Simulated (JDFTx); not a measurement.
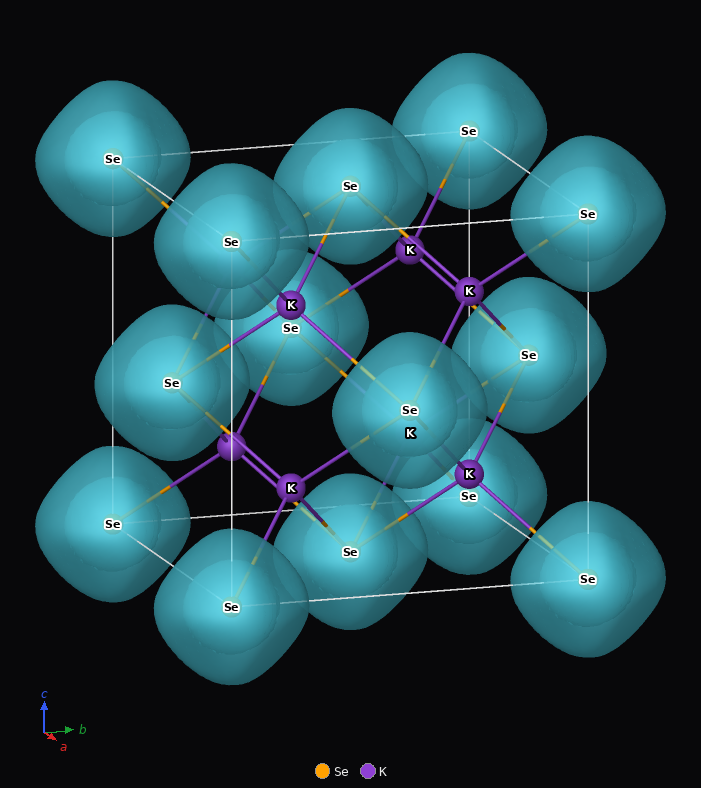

K2Se. Isosurface of the ELF at 0.7 (cyan), seen slightly off an axis. Only the valence region is drawn (cores and ρ < 0.01 e/Å³ removed). Sticks mark near contacts.

Space group Fm-3m.

Theory: JDFTx 1.7.0 (patched build), Kohn-Sham DFT of a periodic cell, PBEsol, PseudoDojo-SR-PBEsol-0.4.1-standard.

```
Se K
1.0
     7.67600    0.00000    0.00000
     0.00000    7.67600    0.00000
     0.00000    0.00000    7.67600
Se K
4 8
Direct
  0.00000 0.00000 0.00000
  0.50000 0.50000 0.00000
  0.50000 0.00000 0.50000
  0.00000 0.50000 0.50000
  0.75000 0.25000 0.25000
  0.25000 0.75000 0.25000
  0.25000 0.25000 0.75000
  0.75000 0.75000 0.75000
  0.25000 0.25000 0.25000
  0.75000 0.75000 0.25000
  0.75000 0.25000 0.75000
  0.25000 0.75000 0.75000
```

Question: What do the ELF domains correspond to?

Answer: The ELF exceeds this value in four regions wrapped around Se (the valence shell of each), counted in one cell of 12 atoms. Any copies at cell faces, edges or corners count once. Profiles from the grid: K–Se (3.32 Å): the ELF is about 0.20 at the midpoint and 0.05 at its lowest between the atoms (a largely ionic contact).

Question: Does the calculation give a band gap?

Answer: It is gapped, with a Kohn–Sham gap of 2.1 eV on the k-point mesh, an upper bound to the gap of this method.

Run time: a run of the PBEsol single point behind this (3 atoms in its input) took 3.3 min on one thread of Intel Xeon 6975P-C (Granite Rapids). The command was `jdftx -c 1 -i K2Se.in -o K2Se.out`. The host was shared, so the time is rough.
